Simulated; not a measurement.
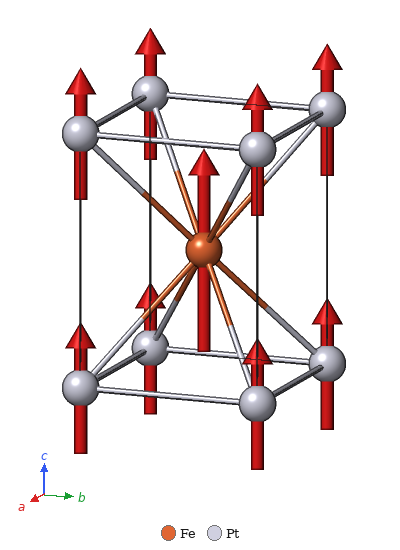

Ball-and-stick representation of a periodic structure, projected slightly off an axis. Lines trace the edges of the simulation cell. Arrows are the site magnetic moments above 0.25 μB; longer means larger, and red and blue are up and down (without spin-orbit coupling the axis itself is arbitrary).

This is the state reached for FePt. Setup: DFT PBE, scalar-relativistic, plane waves, PAW; 420 eV cutoff, k-points on a 12×12×10 grid, Gaussian smearing of 0.05 eV, collinear spins.

### What order do the moments form, and how large are they?

Ferromagnetic (within this cell). Site moments: 1 Fe +3.0 μB and 1 Pt +0.4 μB. The net spin moment of the whole cell is 3.3 μB.

It goes back to a structure as deposited in the Crystallography Open Database. The cell was then strained or its atoms displaced on purpose. It went into a calculation with the program.

The PBE single point behind this (2 atoms in its input) took 7 s of wall time on 4 threads of Arm Neoverse V1, with a peak memory of 0.5 GiB. The host was shared, and the program was a development build.
